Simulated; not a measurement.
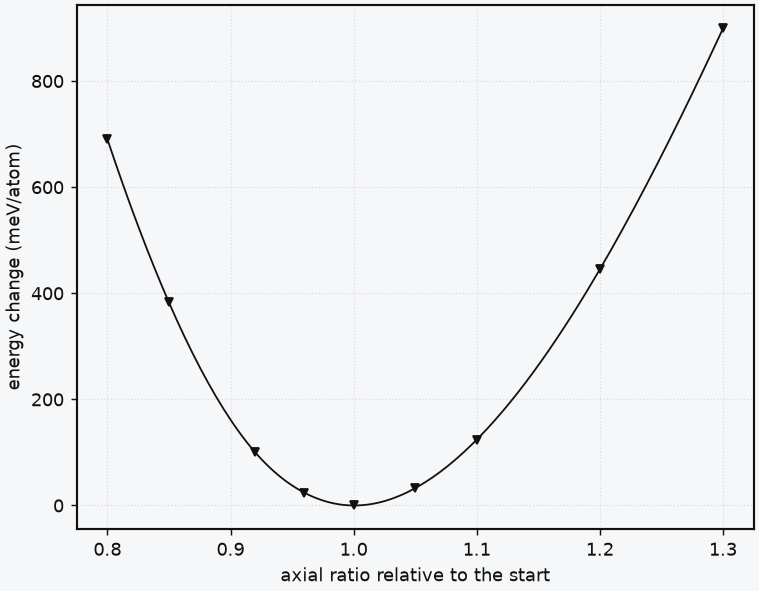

Plotted: energy change against relative axial ratio for WN₂, space group P-6m2 (No. 187).

Structure:
```
CELL_PARAMETERS angstrom
2.91641 0.00000 0.00000
-1.45821 2.52569 0.00000
0.00000 0.00000 3.90111
ATOMIC_POSITIONS crystal
W 0.66667 0.33333 0.50000
N 0.00000 0.00000 0.81825
N 0.00000 0.00000 0.18175
```

Calculation: deformation of a crystal at fixed volume, lengths along the axis scaled against those across it, fractional coordinates fixed, by plane-wave density functional theory with PAW datasets, free energies less that of the undisturbed cell, pressure positive in compression; scalar-relativistic. Level: PBEsol, no spin polarisation.

wave cutoff 420 eV; k mesh 12×12×8; occupations Gaussian; smearing width 0.05 eV; k shift (0, 0, 0) (mesh steps); start as given; path axial; axis direction (0, 0, 1) (Cartesian unit vector).

From this curve and the settings, what does the calculation give for the pressure and gap on the k mesh at the same points?

The pressure goes from 24.0 GPa at relative axial ratio 0.80 to −7.4 GPa at 1.30, not monotonically, with a low of −11.1 GPa at 1.20, and changes sign near 0.94. The gap on the k mesh is closed at 4 of the 9 points and is largest, 1.129 eV, at 1.00.

```tsv
axial ratio relative to the start	pressure (GPa)	gap on the k mesh (eV)
0.80	24.0	0.000
0.85	14.1	0.000
0.92	2.5	0.533
0.96	-2.4	0.891
1.00	-6.1	1.129
1.05	-9.3	0.703
1.10	-11.1	0.309
1.20	-11.1	0.000
1.30	-7.4	0.000
```

Note: gap closes along the scan on a mesh chosen for the insulator; reference crystal is not relaxed; the atomic fractions, and in a volume scan the shape, are frozen while scaling, which makes layered, chain and framework solids too stiff.

Run times: 9 of the runs behind this (PBEsol single point; inputs of 3 atoms) needed 3.4 to 5 s of wall time each (median 3.7 s), on one thread of Intel Xeon Platinum 8259CL (Skylake/Cascade Lake). Launch command: `dft run input.yaml --threads 1 --pin off --max-ram 2560MiB --backend cpu --events-out ev --progress --plain --runs-dir out`. The hosts were shared, so the times are rough. The program was a development build.
